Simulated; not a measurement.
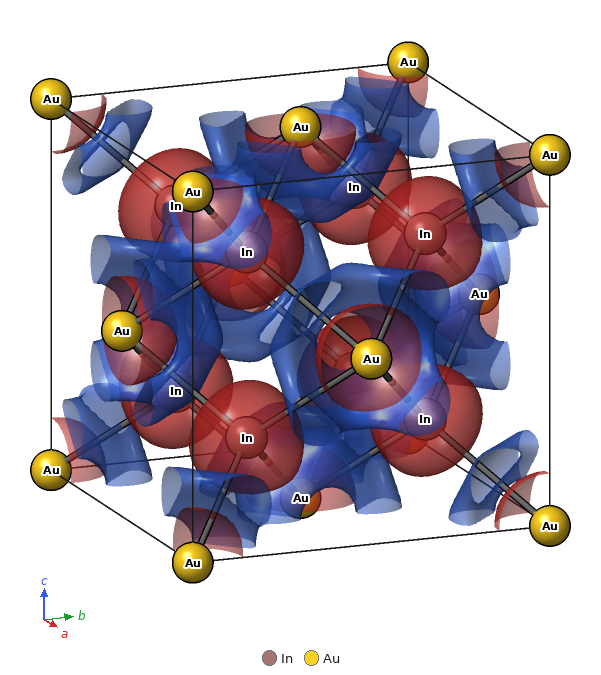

Figure. In2Au. Bonding charge density, ρ(crystal) − Σ ρ(neutral atoms): blue surfaces at +0.03 and red ones at −0.03 e/Å³, in the conventional cell seen slightly off an axis (the regions close to the nuclei are left out). Cores are masked to 0.9 Å (In) and 0.9 Å (Au).

Space group Fm-3m; the calculation finds a residual pressure of about 6 GPa at this fixed cell.

These are results of DFT PBE, scalar-relativistic, plane waves, PAW, not measurements.

In a PAW calculation such maps are meaningful between the atoms, not at the nuclei.

Input file:

```
crystal:
  lattice:
    - [0.0, 3.251, 3.251]
    - [3.251, 0.0, 3.251]
    - [3.251, 3.251, 0.0]
  atoms:
    - { symbol: In, position: [0.25, 0.25, 0.25] }
    - { symbol: In, position: [0.75, 0.75, 0.75] }
    - { symbol: Au, position: [0.0, 0.0, 0.0] }
basis:
  ecutwfc: 500
  fft_grid_basis: typed
kpoints:
  mp_grid: { grid: [10, 10, 10] }
hamiltonian:
  xc: pbe
  pseudopotentials: { kind: paw }
scf:
  occupations: { method: gaussian, width: 0.05 }
output:
  forces: true
  stress: true
  eigenvalues: true
  bader: true
  write_density: true
  volumetric_format: npy
  elf: true
```

Command:

```sh
dft run input.yaml --threads 1 --pin off --max-ram 2560MiB --backend cpu --events-out ev --progress --plain --runs-dir out
```

The picture shows the conventional cell (a = 6.50 Å, b = 6.50 Å, c = 6.50 Å, α = 90.00°, β = 90.00°, γ = 90.00°).

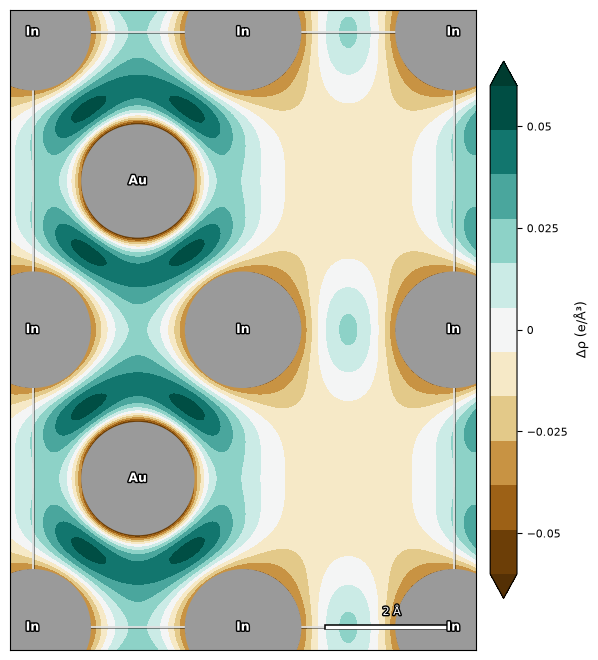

Second picture: a map on the (101) plane of the conventional cell, with grey discs over the atomic cores.

> Read the map: where is density gained and where lost?

Au–In (2.82 Å): Δρ is +0.05 e/Å³ at the midpoint.
- In–In (3.25 Å): Δρ is +0.019 e/Å³ at the midpoint.
- Over the whole cell, outside the masked cores, the largest gain, 0.05 e/Å³, lies 1.3 Å from a gold nucleus and 1.5 Å from an indium one, and the largest loss lies at the edge of the masked core of Au.
- The rearranged charge, half the integral of |Δρ|, is about 0.26 e an atom.
- Bader charges: In +0.53 and Au −1.07 e. Among metals such charges hang on how the charge between the atoms is shared out.

Run time: 42 s on 1 thread of Arm Neoverse N1 (shared host), peak memory 0.4 GiB.
